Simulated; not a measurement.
**Phonon calculation of TlBr**

TlBr (2 atoms in the cell), computed with DFT, PBEsol, plane waves, PAW, no spin polarisation.

The structure derives from an entry of the Crystallography Open Database.

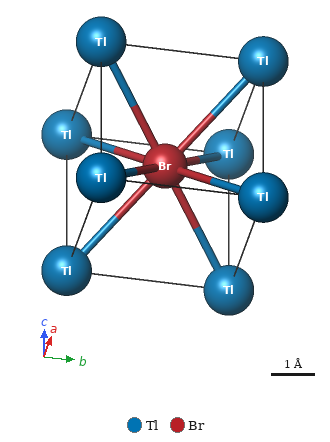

The input geometry (ball-and-stick view of the cell of the calculation, seen at an oblique angle). An atom can appear more than once, as a periodic image. Near neighbours in the periodic cell (some may lie outside the picture): Tl has 8 Br at 3.39 Å; Br has 8 Tl at 3.39 Å.

**Key numbers**

```csv
quantity,value
outcome,converged
space group (tolerance 0.01 Å),Pm-3m (221)
electrons treated,20
free energy,−14033.6982 eV
Fermi energy,5.417 eV
gap on the k-point mesh,2.46 eV
hardware,"1 thread of AMD EPYC (Zen 3), 64 GiB of memory available, shared host"
wall time,18 s
peak memory,0.46 GiB
```

**Remarks**

Settings noted for this run: kpoints.mp_grid.shift = [0.5, 0.5, 0.5]. Spin–orbit coupling is left out, which matters for Tl.

**Input file**
```yaml
crystal:
  lattice:
    - [3.91453133945, 0.0, 0.0]
    - [0.0, 3.91453133945, 0.0]
    - [0.0, 0.0, 3.91453133945]
  atoms:
    - { symbol: Tl, position: [0.0, 0.0, 0.0] }
    - { symbol: Br, position: [0.5, 0.5, 0.5] }
kpoints:
  mp_grid: { grid: [6, 6, 6], shift: [0.5, 0.5, 0.5] }
scf:
  occupations: { method: fixed }
hamiltonian:
  xc: pbesol
  pseudopotentials: { kind: paw }
phonons:
  method: dfpt
  dielectric: true
  rigid_motions: translations
```

Launch command:
```bash
dft run input.yaml --threads 1 --pin off --max-ram 3072MiB --backend cpu --events-out ev --progress --plain --runs-dir out
```

**What the program printed**
```
Engine: dft, x86_64-unknown-linux-gnu
Pseudopotentials: kind: paw
Pseudopotential: Tl, paw, valence charge 13, recommended cutoff 420 eV (normal), Tl.paw
Pseudopotential: Br, paw, valence charge 7, recommended cutoff 420 eV (normal), Br.paw
Functional definition: PBEsol
  exchange = pbesol_x
  correlation = pbesol_c
Crystal: 2 atoms, lattice volume = 59.985 Å³
Basis set: ecut = 420 eV, 1189 PW (Γ), exchange–correlation on 54×54×54 points (8 copies of the dense FFT grid, shifted against one another)
Bands: 14, of which v1, the nominal top of the filled ones, is band 10 counted from 1 (9 counted from 0)
Symmetry: 48 space group operations
k-points: 18 of 216 (irreducible under 8 space group operations, time reversal used)
Non-local potential: Tl, projectors of the file, l = 0: 2, l = 1: 2, l = 2: 2, l = 3: 1
Non-local potential: Br, projectors of the file, l = 0: 2, l = 1: 2, l = 2: 2
PAW form: soft (Blöchl's): semilocal exchange-correlation on the pseudo side does not see the compensation charge
PAW frozen core: Tl, regenerated for the run's functional, and the local potential with it (the file was generated under x = pbe(κ = 0.804, μ = 0.2195149727645171), c = pbe(β = 0.06672455060314922))
PAW frozen core: Br, regenerated for the run's functional, and the local potential with it (the file was generated under x = pbe(κ = 0.804, μ = 0.2195149727645171), c = pbe(β = 0.06672455060314922))
PAW one-centre angular grid: Tl, 590 points (default); XC on 64 Gauss nodes
PAW one-centre angular grid: Br, 110 points (default); XC on 64 Gauss nodes
Initial density: superposition of atomic densities (neutral atoms: chi_scale 0, normalization atom), corrected by the library's trained network
Initial wavefunctions: pseudopotential atomic-orbital guess
Functional: x = pbesol(κ = 0.804, μ = 0.12345679012345678), c = pbesol(β = 0.046)
SCF iter   1: F=—  HF=-14033.702404 eV  |F-HF|=—  |Δ(HF+E_count)|=         —  Δρ=2.74e-3  dr2=7.96e-3  ethr=1.77e-3  ⟨swp⟩=4.8  Hψ=1180  notcnv=0  defer=35
preconditioner: auto → Resta (q_TF=auto, 2.272 Å⁻¹)  ε∞=3.7  [insulator: Δε(μ)=2.403 eV  Ē_g=13.047 eV  n_scr=18 (ndim 8)  ℏωp=21.4 eV  f_vac=0.000  ε∞_Penn≈3.7]
SCF iter   2: F=—  HF=-14033.698579 eV  |F-HF|=—  |Δ(HF+E_count)|=   3.82e-3  Δρ=1.41e-3  dr2=2.07e-3  ethr=3.98e-5  ⟨swp⟩=2.3  Hψ=578  notcnv=0  defer=35
SCF iter   3: F=—  HF=-14033.698202 eV  |F-HF|=—  |Δ(HF+E_count)|=   3.78e-4  Δρ=3.55e-4  dr2=6.25e-5  ethr=1.04e-5  ⟨swp⟩=2.4  Hψ=466  notcnv=0  defer=35
SCF iter   4: F=—  HF=-14033.698203 eV  |F-HF|=—  |Δ(HF+E_count)|=   1.13e-6  Δρ=1.22e-4  dr2=1.66e-5  ethr=3.12e-7  ⟨swp⟩=2.0  Hψ=432  notcnv=0  defer=27
SCF iter   5: F=—  HF=-14033.698202 eV  |F-HF|=—  |Δ(HF+E_count)|=   6.73e-7  Δρ=4.48e-5  dr2=2.21e-6  ethr=8.31e-8  ⟨swp⟩=2.0  Hψ=352  notcnv=0  defer=3
SCF iter   6: F=—  HF=-14033.698204 eV  |F-HF|=—  |Δ(HF+E_count)|=   1.41e-6  Δρ=6.91e-6  dr2=4.02e-8  ethr=1.10e-8  ⟨swp⟩=2.1  Hψ=362  notcnv=0  defer=3
SCF iter   7: F=—  HF=-14033.698204 eV  |F-HF|=—  |Δ(HF+E_count)|=   9.95e-9  Δρ=7.53e-7  dr2=4.48e-10  ethr=2.01e-10  ⟨swp⟩=2.1  Hψ=390  notcnv=0  defer=3
SCF iter   8: F=-14033.698204 eV  HF=-14033.698204 eV  |F-HF|=1.82e-12  |Δ(HF+E_count)|=  2.04e-10  Δρ=8.09e-8  dr2=2.73e-12  ethr=1.00e-12  ⟨swp⟩=9.4  Hψ=1688  notcnv=0
SCF 1 converged in 8 iterations: F = -14033.698204 eV  dr2 = 2.73e-12
  greatest PAW one-centre occupation: 0.966 electrons in one spin orbital (limit 2), on the Tl atom at site 0 (counted from 0), in its partial waves of l = 2
NSCF: frozen V_eff on 6 k-points
DFPT response loops at Γ: preconditioner auto → none (the input reference at scf.mixing.eps_inf says where Resta's filter doesn't serve); β = 0.50; Broyden in place of MSR1
── the response to a field inside a basis, on 8×8×8 k-points: an SCF that follows is theirs, and a resumed run solves both again ──
Bands: 11, of which v1, the nominal top of the filled ones, is band 10 counted from 1 (9 counted from 0)
k-points: 20
Initial density: handed on by an earlier stage of this run
Initial wavefunctions: pseudopotential atomic-orbital guess (no wavefunctions were taken with the density)
Eigensolver: Dense (20 Hₖ)
SCF iter   1: F=—  HF=-14033.695644 eV  |F-HF|=—  |Δ(HF+E_count)|=         —  Δρ=6.74e-5  dr2=6.89e-7  ethr=1.00e-1
preconditioner: auto → Resta (q_TF=auto, 2.272 Å⁻¹)  ε∞=4.9  [insulator: Δε(μ)=1.949 eV  Ē_g=10.862 eV  n_scr=18 (ndim 8)  ℏωp=21.4 eV  f_vac=0.000  ε∞_Penn≈4.9]
SCF iter   2: F=—  HF=-14033.695646 eV  |F-HF|=—  |Δ(HF+E_count)|=   1.12e-6  Δρ=3.52e-5  dr2=1.45e-7  ethr=3.44e-9
SCF iter   3: F=-14033.695646 eV  HF=-14033.695646 eV  |F-HF|=1.89e-8  |Δ(HF+E_count)|=   5.18e-7  Δρ=6.43e-6  dr2=7.01e-9  ethr=7.25e-10
SCF 1 converged in 3 iterations: F = -14033.695646 eV  dr2 = 7.01e-9
DFPT response loops at Γ: mixed as the last ones told, above
SCF converged after 8 iterations
Free energy (F): -14033.698204 eV
Harris-Foulkes:  -14033.698204 eV  (|F-HF|=1.82e-12)
Internal energy: -14033.698204 eV  (E = F + TS)
E sigma→0 (E₀):  -14033.698204 eV
Fermi energy:    5.417494 eV
--- Per-component energies (eV) ---
  E_band       = -33.409237
  E_kinetic    = 464.785178
  E_local      = -1187.601917  (includes V_loc(G=0)·N_el)
  E_nonlocal   = 390.419882
  E_hartree    = 413.487767
  E_xc         = -490.666001
  E_vxc        = -246.188258  (∫ρ·V_xc dr)
  E_paw        = -12218.173864  (= ΣΔE_a)
  E_vpaw       = -281.799655  (= ΣTr[D̂ρ^β])
  E_aug_tail   = 0.000033  (compensation charges beyond the density's cutoff)
  E_ewald      = -1406.079816
  E_core_change = 0.130535  (= ΣΔE_core)
  E_smearing   = -0.000000  (= −TS)
  E_closure    = 0.000000  (closes the sum)
  Σ components = -14033.698204   (vs F -14033.698204, Δ=0.00e0)
--- Band table (eV; the first three rows and the last of 18) ---
  k-point 0: bands = ["-8.3113", "-4.4551", "-4.4551", "-4.2753", "-4.2741", "-4.2741", "0.6913", "4.0547", "4.0547", "4.6582", "11.8078", "11.9659", "11.9659", "13.6798"]
  k-point 1: bands = ["-8.1998", "-4.4494", "-4.3882", "-4.3078", "-4.2991", "-4.2709", "0.3547", "3.8965", "4.3018", "5.1674", "9.6670", "11.5937", "12.0381", "13.4302"]
  k-point 2: bands = ["-8.0811", "-4.4435", "-4.3411", "-4.3264", "-4.3200", "-4.2674", "-0.0174", "4.2311", "4.5800", "5.4175", "8.0903", "10.9884", "11.8056", "13.6175"]
  k-point 17: bands = ["-7.7718", "-4.4211", "-4.4211", "-4.3863", "-4.2148", "-4.2148", "2.4134", "3.4747", "3.4747", "3.5398", "7.8782", "7.8782", "8.6207", "17.4045"]
--- Phonons (Γ-DFPT): 2 representative perturbations + reference, on 18 of 216 k-points (Σ response iterations 6) ---
  k mesh reduced under 8 symmetry operations, with k and −k counted as one. Each operation leaves every solved perturbation unchanged. A smaller set is not considered because the run solves the response to a homogeneous field
  ASR residual: 8.141e-5 → 0.000e0 eV/Å²; symmetrization residual: 2.824e-5 eV/Å²
  ASR residual per site (eV/Å²): 2.73e-5 8.14e-5
  Γ frequencies (cm⁻¹): 0.00 0.00 0.00 39.18 39.18 39.18
  ε∞ (high-frequency dielectric tensor):
        6.627489     0.000000     0.000000
        0.000000     6.627489     0.000000
        0.000000     0.000000     6.627489
  ε⁰ (static dielectric tensor: ions relaxed, cell fixed):
       50.493512    -0.000000    -0.000000
       -0.000000    50.493512     0.000000
       -0.000000     0.000000    50.493512
  ε⁰ − ε∞ (ionic part):
       43.866023    -0.000000    -0.000000
       -0.000000    43.866023     0.000000
       -0.000000     0.000000    43.866023
  softest optical mode at Γ: 39.18 cm⁻¹; the repairs (sum rule, projections) moved no ω² at Γ by more than (0.92 cm⁻¹)²
  Born effective charges Z* (e; rows j = field, columns β = displacement):
    site 0:
         2.17163    0.00000    0.00000
        -0.00000    2.17163    0.00000
        -0.00000    0.00000    2.17163
    site 1:
        -2.17163   -0.00000    0.00000
         0.00000   -2.17163   -0.00000
         0.00000   -0.00000   -2.17163
  Z* charge neutrality: 7.040e-4 e pre-enforcement
  solved inside a basis spanned on kpoints, on 8×8×8 k-points transformed towards the longest dipole: ε∞ is read to err by 2.1e-2, Z* by 1.4e-2 e (field_mesh: kpoints solves on kpoints); Z* is corrected for what the basis lacks
  optical modes at Γ without the LO–TO term, one row a degenerate level:
      ω (cm⁻¹)  modes    IR ((D/Å)²/amu)
         39.18      3             5.6820
  optical modes at Γ + LO–TO along q̂ = [1.0000, 0.0000, 0.0000]:
      ω (cm⁻¹)  modes    IR ((D/Å)²/amu)
         39.18      2             3.7880
        108.15      1             1.8940
  optical modes at Γ + LO–TO along q̂ = [0.0000, 1.0000, 0.0000]:
      ω (cm⁻¹)  modes    IR ((D/Å)²/amu)
         39.18      2             3.7880
        108.15      1             1.8940
  optical modes at Γ + LO–TO along q̂ = [0.0000, 0.0000, 1.0000]:
      ω (cm⁻¹)  modes    IR ((D/Å)²/amu)
         39.18      2             3.7880
        108.15      1             1.8940
```

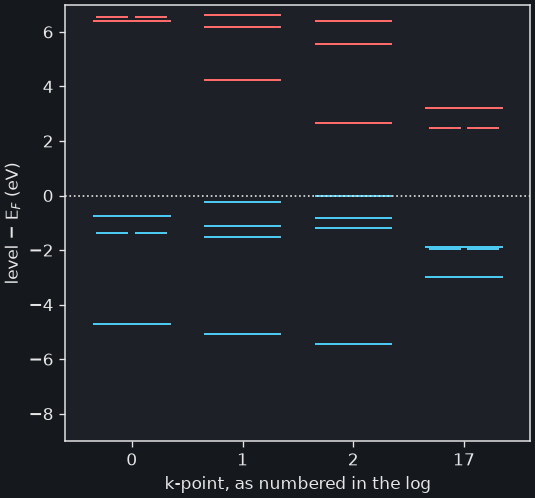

Kohn–Sham levels near the Fermi level (dotted) at the few k-points that the log prints; levels within 0.02 eV of each other stand side by side. Among these points the highest filled and lowest empty levels are 2.46 eV apart, which is the gap on the mesh.
